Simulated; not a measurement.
System: CdF₂, space group Fm-3m (No. 225).

Starting cell:
```yaml
crystal:
  lattice:
    - [0.00000, 2.69400, 2.69400]
    - [2.69400, 0.00000, 2.69400]
    - [2.69400, 2.69400, 0.00000]
  atoms:
    - { symbol: Cd, position: [0.00000, 0.00000, 0.00000] }
    - { symbol: F, position: [0.25000, 0.25000, 0.25000] }
    - { symbol: F, position: [0.75000, 0.75000, 0.75000] }
```

Calculation: homogeneous strain of a crystal along one Voigt pattern with engineering shear, fractional coordinates fixed, by plane-wave density functional theory with PAW datasets, free energies less that of the undisturbed cell; scalar-relativistic. Level: r2SCAN, no spin polarisation.

wave cutoff 500 eV; k mesh 8×8×8; occupations Gaussian; smearing width 0.05 eV; k shift (0, 0, 0) (mesh steps); start as given; strain pattern (1, -1, 0, 0, 0, 0) (xx yy zz yz xz xy with engineering shear).

The points at strain −0.03, −0.01, 0.02 and 0.04 follow from computed ones by symmetry.

Predict the energy change and tensile stress summed over the strain pattern against strain. The strain takes the values −0.040, −0.030, −0.020, −0.010, 0.000, 0.005, 0.010, 0.015, 0.020, 0.025, 0.030, 0.035, 0.040.

The energy change is 15.31 meV/atom at strain −0.040 and 15.31 meV/atom at 0.040; the lowest computed point is at strain 0.000 (0.00 meV/atom). The tensile stress summed over the strain pattern rises from −9.5 GPa at strain −0.040 to 9.5 GPa at 0.040, and changes sign near 0.000. The slope of tensile stress is 233 GPa. The tensile stress at start is 0 GPa.

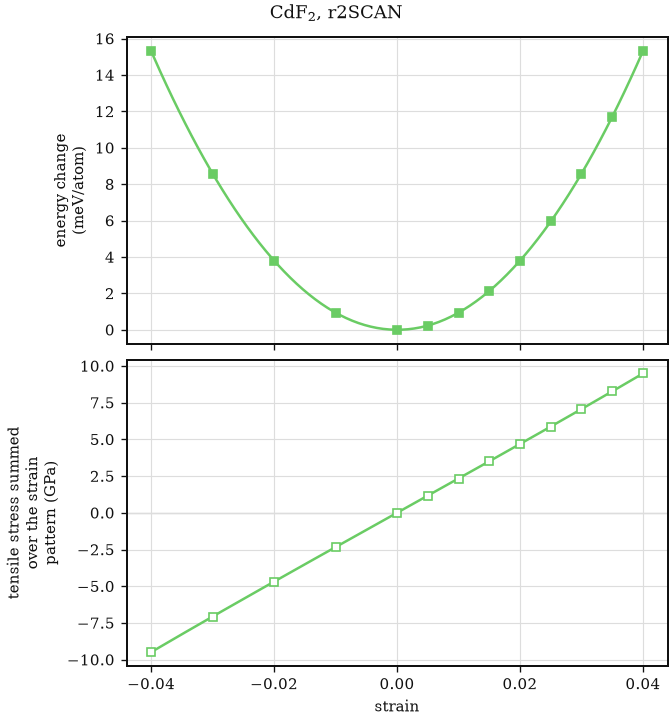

Caveats: reference crystal is not relaxed.

Run times: 9 of the runs behind this (r2SCAN single point; inputs of 3 atoms) took 3.8 to 7.9 s of wall time each (median 4.5 s), on one thread of Arm Neoverse V1 or virtual AMD Turin (Zen 5). Launch command: `dft run input.yaml --threads 1 --pin off --max-ram 2560MiB --backend cpu --events-out ev --progress --plain --runs-dir out`. The hosts were shared, so the times are rough. The program was a development build.
